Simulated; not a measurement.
**Geometry relaxation, with input and output: InSe (part 4 of 4)**

The same run, continued: InSe (slab, 16 atoms in the cell); DFT PBE+D3(BJ), scalar-relativistic, plane waves, PAW, no spin polarisation; cutoff 420 eV, 9×4×1 k-mesh, Gaussian smearing of 0.05 eV. The structure derives from an entry of the Crystallography Open Database. It belongs to a series of runs on one base structure; here: (0 1 2) slab, atoms relaxed.

Geometry of the input (Å; fractional positions):
```
4.0364  0.0000  0.0000
0.0000  8.6242  0.0000
0.0000  0.0000  27.3200
Se 0.0000  0.4718  0.2745
Se 0.0000  0.0703  0.3275
In 0.5000  0.5785  0.3283
In 0.5000  0.8903  0.3559
Se 0.5000  0.3623  0.3977
Se 0.5000  0.9608  0.4507
In 0.0000  0.4690  0.4515
In 0.0000  0.7808  0.4791
Se 0.0000  0.2528  0.5209
Se 0.0000  0.8512  0.5739
In 0.5000  0.3595  0.5747
In 0.5000  0.6713  0.6023
Se 0.5000  0.1432  0.6441
Se 0.5000  0.7417  0.6971
In 0.0000  0.2499  0.6978
In 0.0000  0.5618  0.7255
```

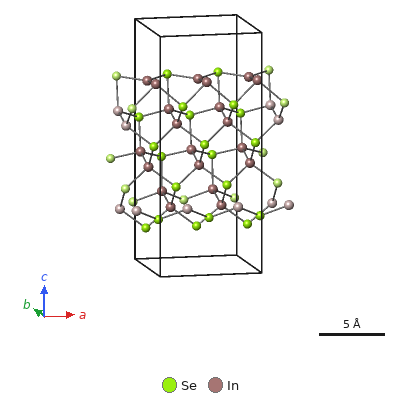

*The geometry at step 15 of the log (ball-and-stick view of the 2 × 1 repeat of the cell, with the vacuum cut short, seen slightly off an axis; neighbours outside the cell are drawn fainter).*

### Trajectory as extended XYZ, continued
```
16
Lattice="4.0364 0.0000 0.0000 0.0000 8.6242 0.0000 0.0000 0.0000 27.3200" Properties=species:S:1:pos:R:3:forces:R:3 step=8 energy=-88544.37349
Se    0.0000    4.4519    7.3056    0.0000   0.0540   0.0709
Se    0.0000    0.3025    8.5289    0.0000   0.0238   0.0031
In    2.0182    4.8915    8.7948    0.0000  -0.0364  -0.0293
In    2.0182    7.8639    9.6585    0.0000  -0.0125  -0.0582
Se    2.0182    3.1950   10.8574    0.0000   0.0292   0.0084
Se    2.0182    8.2771   12.2758    0.0000  -0.0285   0.0528
In    0.0000    4.0633   12.3431    0.0000   0.0466   0.0041
In    0.0000    6.7517   13.1155    0.0000  -0.0056  -0.0255
Se    0.0000    2.2404   14.2688    0.0000  -0.0180   0.0122
Se    0.0000    7.4249   15.6936    0.0000  -0.0004   0.0085
In    2.0182    3.1596   15.7589    0.0000  -0.0675   0.0828
In    2.0182    5.8741   16.4801    0.0000   0.0543  -0.0222
Se    2.0182    1.3496   17.6780    0.0000   0.0594   0.0820
Se    2.0182    6.4599   19.1000    0.0000  -0.0018   0.1152
In    0.0000    1.5091   19.5651    0.0000  -0.0146  -0.1415
In    0.0000    4.7591   19.9108    0.0000  -0.0822  -0.1630
16
Lattice="4.0364 0.0000 0.0000 0.0000 8.6242 0.0000 0.0000 0.0000 27.3200" Properties=species:S:1:pos:R:3:forces:R:3 step=9 energy=-88544.41468
Se    0.0000    4.5066    7.3288    0.0000   0.0449   0.0540
Se    0.0000    0.3468    8.5357    0.0000   0.0490  -0.0109
In    2.0182    4.9139    8.8240    0.0000  -0.0223  -0.0235
In    2.0182    7.8992    9.6489    0.0000  -0.0483  -0.0093
Se    2.0182    3.2081   10.8719    0.0000   0.0120   0.0143
Se    2.0182    8.2696   12.2802    0.0000   0.0186   0.0387
In    0.0000    4.0681   12.3627    0.0000   0.0224   0.0054
In    0.0000    6.7532   13.1231    0.0000   0.0011   0.0042
Se    0.0000    2.2601   14.2983    0.0000  -0.0134  -0.0266
Se    0.0000    7.4312   15.7065    0.0000  -0.0149  -0.0235
In    2.0182    3.1746   15.7925    0.0000  -0.0536   0.0770
In    2.0182    5.8966   16.5185    0.0000   0.0294  -0.0554
Se    2.0182    1.3061   17.6442    0.0000   0.0660   0.0608
Se    2.0182    6.4749   19.1327    0.0000  -0.0435   0.1304
In    0.0000    1.3983   19.5331    0.0000   0.0183  -0.0980
In    0.0000    4.6663   19.7336    0.0000  -0.0661  -0.1377
16
Lattice="4.0364 0.0000 0.0000 0.0000 8.6242 0.0000 0.0000 0.0000 27.3200" Properties=species:S:1:pos:R:3:forces:R:3 step=10 energy=-88544.44613
Se    0.0000    4.5525    7.3543    0.0000   0.0229   0.0096
Se    0.0000    0.3876    8.5704    0.0000   0.0151   0.0116
In    2.0182    4.9232    8.8520    0.0000  -0.0177   0.0256
In    2.0182    7.8990    9.6535    0.0000   0.0199  -0.0009
Se    2.0182    3.2137   10.8948    0.0000   0.0118  -0.0302
Se    2.0182    8.3020   12.2953    0.0000  -0.0350  -0.0076
In    0.0000    4.0850   12.3748    0.0000   0.0054   0.0061
In    0.0000    6.7719   13.1084    0.0000   0.0279   0.0143
Se    0.0000    2.2694   14.3000    0.0000   0.0162   0.0157
Se    0.0000    7.4247   15.6975    0.0000   0.0095   0.0407
In    2.0182    3.1778   15.8082    0.0000  -0.0155   0.0214
In    2.0182    5.9103   16.5380    0.0000   0.0123  -0.0096
Se    2.0182    1.3065   17.6417    0.0000  -0.0079  -0.0190
Se    2.0182    6.4541   19.1711    0.0000  -0.1078   0.0301
In    0.0000    1.3262   19.5099    0.0000   0.0611  -0.0169
In    0.0000    4.5699   19.5651    0.0000  -0.0185  -0.0910
16
Lattice="4.0364 0.0000 0.0000 0.0000 8.6242 0.0000 0.0000 0.0000 27.3200" Properties=species:S:1:pos:R:3:forces:R:3 step=11 energy=-88544.46275
Se    0.0000    4.6036    7.3807    0.0000   0.0264  -0.0186
Se    0.0000    0.4562    8.5938    0.0000  -0.0103   0.0339
In    2.0182    4.9491    8.8815    0.0000  -0.0050   0.0219
In    2.0182    7.9310    9.6446    0.0000   0.0159   0.0101
Se    2.0182    3.2215   10.8991    0.0000   0.0308   0.0061
Se    2.0182    8.2819   12.3013    0.0000   0.0476   0.0069
In    0.0000    4.1068   12.3750    0.0000   0.0121   0.0400
In    0.0000    6.7834   13.1576    0.0000   0.0039  -0.0260
Se    0.0000    2.3012   14.3058    0.0000  -0.0630   0.0199
Se    0.0000    7.4469   15.7502    0.0000  -0.0251  -0.0812
In    2.0182    3.1742   15.8326    0.0000   0.0194  -0.0385
In    2.0182    5.9140   16.5432    0.0000  -0.0238   0.0639
Se    2.0182    1.2600   17.6148    0.0000  -0.0295  -0.0734
Se    2.0182    6.3912   19.1906    0.0000  -0.1393   0.0208
In    0.0000    1.2829   19.4672    0.0000   0.0832   0.0455
In    0.0000    4.4697   19.3968    0.0000   0.0569  -0.0313
16
Lattice="4.0364 0.0000 0.0000 0.0000 8.6242 0.0000 0.0000 0.0000 27.3200" Properties=species:S:1:pos:R:3:forces:R:3 step=12 energy=-88544.47627
Se    0.0000    4.7119    7.4003    0.0000   0.0173   0.0179
Se    0.0000    0.5359    8.6625    0.0000  -0.0132   0.0198
In    2.0182    5.0036    8.9159    0.0000   0.0000   0.0140
In    2.0182    7.9778    9.6760    0.0000   0.0454  -0.0135
Se    2.0182    3.2830   10.9313    0.0000  -0.0357  -0.0090
Se    2.0182    8.3300   12.3349    0.0000  -0.0237   0.0144
In    0.0000    4.1123   12.4430    0.0000  -0.0089  -0.0375
In    0.0000    6.8086   13.1456    0.0000  -0.0290   0.0353
Se    0.0000    2.2382   14.3159    0.0000   0.0864  -0.1208
Se    0.0000    7.3993   15.7541    0.0000  -0.0291   0.0208
In    2.0182    3.1584   15.8101    0.0000  -0.0169   0.0767
In    2.0182    5.8818   16.5812    0.0000   0.0185  -0.0397
Se    2.0182    1.1795   17.5255    0.0000  -0.0803   0.0607
Se    2.0182    6.3020   19.2340    0.0000  -0.1344  -0.0328
In    0.0000    1.2792   19.3767    0.0000   0.0749  -0.0390
In    0.0000    4.3724   19.2277    0.0000   0.1287   0.0324
16
Lattice="4.0364 0.0000 0.0000 0.0000 8.6242 0.0000 0.0000 0.0000 27.3200" Properties=species:S:1:pos:R:3:forces:R:3 step=13 energy=-88544.49818
Se    0.0000    4.8002    7.4384    0.0000   0.0258   0.0026
Se    0.0000    0.6046    8.7161    0.0000   0.0025   0.0079
In    2.0182    5.0668    8.9587    0.0000  -0.0181  -0.0196
In    2.0182    8.0321    9.7090    0.0000   0.0222  -0.0080
Se    2.0182    3.2746   10.9094    0.0000   0.0085  -0.0021
Se    2.0182    8.3404   12.3747    0.0000  -0.0350   0.0066
In    0.0000    4.1265   12.4054    0.0000  -0.1044  -0.0435
In    0.0000    6.7940   13.1337    0.0000   0.0664   0.0427
Se    0.0000    2.2484   14.2689    0.0000   0.0188   0.0194
Se    0.0000    7.3327   15.7510    0.0000  -0.0116   0.0362
In    2.0182    3.0901   15.8196    0.0000   0.0029   0.0449
In    2.0182    5.8235   16.5871    0.0000  -0.0410  -0.1051
Se    2.0182    1.0739   17.5062    0.0000  -0.0261   0.0713
Se    2.0182    6.2669   19.2356    0.0000  -0.1195   0.0438
In    0.0000    1.3374   19.3392    0.0000   0.0257  -0.0882
In    0.0000    4.3615   19.1818    0.0000   0.1830  -0.0092
16
Lattice="4.0364 0.0000 0.0000 0.0000 8.6242 0.0000 0.0000 0.0000 27.3200" Properties=species:S:1:pos:R:3:forces:R:3 step=14 energy=-88544.51159
Se    0.0000    4.9664    7.4570    0.0000   0.0211   0.0113
Se    0.0000    0.7233    8.8106    0.0000  -0.0036   0.0052
In    2.0182    5.1565    8.9896    0.0000   0.0035  -0.0196
In    2.0182    8.1200    9.7641    0.0000  -0.0473  -0.0009
Se    2.0182    3.2674   10.8569    0.0000   0.0128   0.0051
Se    2.0182    8.3242   12.4461    0.0000  -0.0255  -0.0036
In    0.0000    4.0740   12.3709    0.0000   0.0789   0.0213
In    0.0000    6.7521   13.1484    0.0000  -0.0638  -0.0757
Se    0.0000    2.2211   14.2584    0.0000  -0.0249   0.1110
Se    0.0000    7.2223   15.7755    0.0000   0.0109   0.0180
In    2.0182    2.9822   15.8670    0.0000  -0.1522  -0.0577
In    2.0182    5.7067   16.5837    0.0000   0.0389  -0.1171
Se    2.0182    0.8846   17.4734    0.0000   0.2194   0.2253
Se    2.0182    6.2563   19.2276    0.0000  -0.0762   0.1414
In    0.0000    1.4966   19.2452    0.0000  -0.1764  -0.1908
In    0.0000    4.4201   19.0603    0.0000   0.1843  -0.0734
16
Lattice="4.0364 0.0000 0.0000 0.0000 8.6242 0.0000 0.0000 0.0000 27.3200" Properties=species:S:1:pos:R:3:forces:R:3 step=15 energy=-88544.52761
Se    0.0000    4.9461    7.4459    0.0000   0.0017  -0.0012
Se    0.0000    0.6704    8.7910    0.0000   0.0152   0.0119
In    2.0182    5.1374    8.9763    0.0000  -0.0459  -0.0103
In    2.0182    8.0707    9.7485    0.0000   0.0196   0.0103
Se    2.0182    3.2640   10.8604    0.0000  -0.0100  -0.0046
Se    2.0182    8.2891   12.4269    0.0000   0.0044  -0.0121
In    0.0000    4.0675   12.3761    0.0000  -0.0234  -0.0029
In    0.0000    6.7272   13.1439    0.0000   0.0437  -0.0090
Se    0.0000    2.2175   14.2692    0.0000  -0.0509   0.0520
Se    0.0000    7.2562   15.7634    0.0000   0.0173   0.0026
In    2.0182    2.9973   15.8569    0.0000  -0.0037  -0.0104
In    2.0182    5.7403   16.5676    0.0000  -0.0198  -0.0779
Se    2.0182    0.9592   17.5217    0.0000   0.0380   0.0913
Se    2.0182    6.2853   19.2247    0.0000  -0.0237   0.0862
In    0.0000    1.4884   19.2901    0.0000   0.0163  -0.1107
In    0.0000    4.4569   19.0723    0.0000   0.0210  -0.0150
16
Lattice="4.0364 0.0000 0.0000 0.0000 8.6242 0.0000 0.0000 0.0000 27.3200" Properties=species:S:1:pos:R:3:forces:R:3 step=16 energy=-88544.53370
Se    0.0000    4.9424    7.4569    0.0000   0.0116   0.0058
Se    0.0000    0.6929    8.8180    0.0000  -0.0086  -0.0031
In    2.0182    5.1118    8.9900    0.0000  -0.0020   0.0041
In    2.0182    8.0763    9.7550    0.0000  -0.0293  -0.0142
Se    2.0182    3.2330   10.8700    0.0000   0.0221  -0.0034
Se    2.0182    8.2790   12.4334    0.0000  -0.0065  -0.0125
In    0.0000    4.0451   12.3836    0.0000  -0.0233   0.0023
In    0.0000    6.7129   13.1386    0.0000   0.0315   0.0022
Se    0.0000    2.1893   14.2766    0.0000  -0.0104   0.0266
Se    0.0000    7.2667   15.7557    0.0000   0.0055  -0.0043
In    2.0182    2.9911   15.8514    0.0000   0.0476   0.0007
In    2.0182    5.7469   16.5509    0.0000  -0.0327  -0.0389
Se    2.0182    0.9701   17.5327    0.0000  -0.0206   0.0601
Se    2.0182    6.2968   19.2249    0.0000  -0.0292   0.0238
In    0.0000    1.5340   19.2737    0.0000   0.0417  -0.0697
In    0.0000    4.4853   19.0234    0.0000   0.0028   0.0203
16
Lattice="4.0364 0.0000 0.0000 0.0000 8.6242 0.0000 0.0000 0.0000 27.3200" Properties=species:S:1:pos:R:3:forces:R:3 step=17 energy=-88544.52078 accepted=F
Se    0.0000    5.0527    7.4799    0.0000  -0.0343  -0.0727
Se    0.0000    0.6869    8.8012    0.0000  -0.1107   0.1225
In    2.0182    5.0666    9.0093    0.0000   0.1086   0.0059
In    2.0182    8.0454    9.7462    0.0000   0.1232  -0.0988
Se    2.0182    3.2206   10.8738    0.0000  -0.0792   0.1019
Se    2.0182    8.2844   12.4378    0.0000  -0.0118  -0.0445
In    0.0000    4.0480   12.3937    0.0000   0.0054  -0.0234
In    0.0000    6.7231   13.1414    0.0000   0.0172   0.0044
Se    0.0000    2.1934   14.2849    0.0000  -0.0294   0.0432
Se    0.0000    7.2930   15.7655    0.0000  -0.0635  -0.0062
In    2.0182    3.0045   15.8593    0.0000  -0.0367   0.0445
In    2.0182    5.7673   16.5534    0.0000  -0.0652  -0.0199
Se    2.0182    0.9308   17.5337    0.0000   0.0686  -0.1385
Se    2.0182    6.2201   19.2652    0.0000   0.2092   0.0103
In    0.0000    1.5627   19.2008    0.0000   0.0712   0.1062
In    0.0000    4.4742   18.9887    0.0000  -0.1726  -0.0350
16
Lattice="4.0364 0.0000 0.0000 0.0000 8.6242 0.0000 0.0000 0.0000 27.3200" Properties=species:S:1:pos:R:3:forces:R:3 step=18 energy=-88544.53780
Se    0.0000    4.9727    7.4678    0.0000  -0.0101  -0.0051
Se    0.0000    0.6869    8.8178    0.0000  -0.0085   0.0068
In    2.0182    5.0991    9.0033    0.0000  -0.0024   0.0069
In    2.0182    8.0564    9.7392    0.0000   0.0064  -0.0297
Se    2.0182    3.2240   10.8800    0.0000  -0.0039   0.0010
Se    2.0182    8.2706   12.4190    0.0000  -0.0059   0.0155
In    0.0000    4.0337   12.3971    0.0000  -0.0068  -0.0014
In    0.0000    6.7103   13.1314    0.0000   0.0136  -0.0055
Se    0.0000    2.1774   14.2931    0.0000   0.0021   0.0086
Se    0.0000    7.2631   15.7509    0.0000   0.0157   0.0060
In    2.0182    2.9889   15.8625    0.0000   0.0102  -0.0034
In    2.0182    5.7436   16.5446    0.0000  -0.0069  -0.0095
Se    2.0182    0.9605   17.5448    0.0000  -0.0119   0.0214
Se    2.0182    6.2976   19.2320    0.0000  -0.0065  -0.0046
In    0.0000    1.5822   19.2503    0.0000   0.0187  -0.0198
In    0.0000    4.5067   19.0010    0.0000  -0.0038   0.0129
16
Lattice="4.0364 0.0000 0.0000 0.0000 8.6242 0.0000 0.0000 0.0000 27.3200" Properties=species:S:1:pos:R:3:forces:R:3 step=19 energy=-88544.53088 accepted=F
Se    0.0000    4.8874    7.4793    0.0000   0.0037   0.0247
Se    0.0000    0.6571    8.7983    0.0000   0.0392  -0.0363
In    2.0182    5.0627    9.0169    0.0000  -0.0170  -0.0554
In    2.0182    8.0132    9.6864    0.0000  -0.0267   0.0454
Se    2.0182    3.1953   10.8983    0.0000   0.0129   0.0395
Se    2.0182    8.2540   12.3780    0.0000   0.0084   0.0139
In    0.0000    4.0293   12.4066    0.0000   0.0015  -0.0213
In    0.0000    6.7151   13.1249    0.0000  -0.0006  -0.0343
Se    0.0000    2.1812   14.3102    0.0000  -0.0097   0.0491
Se    0.0000    7.2995   15.7416    0.0000  -0.0653   0.0264
In    2.0182    3.0020   15.8758    0.0000   0.0038  -0.0614
In    2.0182    5.7627   16.5244    0.0000   0.0076   0.0032
Se    2.0182    0.9706   17.5645    0.0000   0.0563   0.0035
Se    2.0182    6.3418   19.2126    0.0000   0.0103   0.0635
In    0.0000    1.6471   19.2341    0.0000  -0.0731   0.0712
In    0.0000    4.5545   19.0828    0.0000   0.0487  -0.1318
16
Lattice="4.0364 0.0000 0.0000 0.0000 8.6242 0.0000 0.0000 0.0000 27.3200" Properties=species:S:1:pos:R:3:forces:R:3 step=20 energy=-88544.53915
Se    0.0000    4.9351    7.4727    0.0000  -0.0080   0.0035
Se    0.0000    0.6725    8.8082    0.0000  -0.0005  -0.0050
In    2.0182    5.0711    9.0090    0.0000   0.0056  -0.0044
In    2.0182    8.0340    9.7153    0.0000  -0.0072  -0.0025
Se    2.0182    3.2050   10.8937    0.0000  -0.0012   0.0043
Se    2.0182    8.2609   12.4016    0.0000   0.0031   0.0066
In    0.0000    4.0269   12.4049    0.0000   0.0048   0.0008
In    0.0000    6.7098   13.1267    0.0000   0.0022  -0.0055
Se    0.0000    2.1771   14.3086    0.0000  -0.0037   0.0035
Se    0.0000    7.2783   15.7466    0.0000  -0.0015  -0.0015
In    2.0182    2.9970   15.8711    0.0000   0.0013  -0.0054
In    2.0182    5.7544   16.5353    0.0000   0.0084   0.0055
Se    2.0182    0.9717   17.5627    0.0000  -0.0067  -0.0008
Se    2.0182    6.3191   19.2271    0.0000   0.0007  -0.0010
In    0.0000    1.6244   19.2480    0.0000   0.0025   0.0086
In    0.0000    4.5364   19.0035    0.0000   0.0003  -0.0066
16
Lattice="4.0364 0.0000 0.0000 0.0000 8.6242 0.0000 0.0000 0.0000 27.3200" Properties=species:S:1:pos:R:3:forces:R:3 step=21 energy=-88544.53949
Se    0.0000    4.9028    7.4749    0.0000  -0.0071   0.0058
Se    0.0000    0.6556    8.7992    0.0000   0.0047  -0.0085
In    2.0182    5.0568    9.0102    0.0000   0.0009  -0.0074
In    2.0182    8.0174    9.7059    0.0000  -0.0017   0.0085
Se    2.0182    3.1994   10.9048    0.0000  -0.0001   0.0013
Se    2.0182    8.2645   12.3937    0.0000  -0.0029  -0.0015
In    0.0000    4.0286   12.4118    0.0000   0.0004  -0.0021
In    0.0000    6.7156   13.1215    0.0000  -0.0015  -0.0028
Se    0.0000    2.1774   14.3160    0.0000   0.0085  -0.0003
Se    0.0000    7.2874   15.7412    0.0000  -0.0062   0.0078
In    2.0182    3.0036   15.8745    0.0000   0.0016  -0.0007
In    2.0182    5.7643   16.5325    0.0000   0.0062   0.0029
Se    2.0182    0.9789   17.5690    0.0000  -0.0019   0.0033
Se    2.0182    6.3315   19.2246    0.0000   0.0002   0.0007
In    0.0000    1.6400   19.2508    0.0000  -0.0031   0.0052
In    0.0000    4.5496   19.0042    0.0000   0.0021  -0.0123
16
Lattice="4.0364 0.0000 0.0000 0.0000 8.6242 0.0000 0.0000 0.0000 27.3200" Properties=species:S:1:pos:R:3:forces:R:3 step=22 energy=-88544.53978
Se    0.0000    4.8563    7.4750    0.0000  -0.0027   0.0044
Se    0.0000    0.6370    8.7808    0.0000   0.0019  -0.0052
In    2.0182    5.0396    9.0074    0.0000   0.0045  -0.0090
In    2.0182    8.0022    9.6931    0.0000  -0.0025   0.0136
Se    2.0182    3.1931   10.9142    0.0000   0.0006   0.0060
Se    2.0182    8.2647   12.3820    0.0000   0.0076  -0.0034
In    0.0000    4.0324   12.4152    0.0000  -0.0007  -0.0002
In    0.0000    6.7213   13.1181    0.0000  -0.0067  -0.0023
Se    0.0000    2.1902   14.3286    0.0000  -0.0050  -0.0028
Se    0.0000    7.2970   15.7389    0.0000   0.0001  -0.0014
In    2.0182    3.0134   15.8874    0.0000  -0.0007  -0.0014
In    2.0182    5.7773   16.5338    0.0000   0.0018   0.0041
Se    2.0182    0.9845   17.5797    0.0000   0.0038  -0.0015
Se    2.0182    6.3445   19.2252    0.0000  -0.0018   0.0036
In    0.0000    1.6564   19.2572    0.0000  -0.0015   0.0025
In    0.0000    4.5637   18.9982    0.0000   0.0013  -0.0070
```

### Results in brief

| quantity | value |
| --- | --- |
| outcome | converged |
| electrons treated | 232 |
| free energy | −88544.5398 eV |
| work function, top face | 4.31 eV |
| work function, bottom face | 5.91 eV |
| Fermi energy | 0.875 eV |
| gap on the k-point mesh | none (metallic) |
| final volume | 951.02 Å³ |
| work function (upper face) | 4.31 eV |
| largest force (length of the vector) at the end | 0.014 eV/Å |
| hardware | 2 threads of Intel Xeon (Granite Rapids), 32 GiB of memory available, shared host |
| wall time | 30 min (CPU time 59 min) |
| peak memory | 2.6 GiB |

### Notes

The program warns: the exchange-correlation potential is rough where the density is thin.
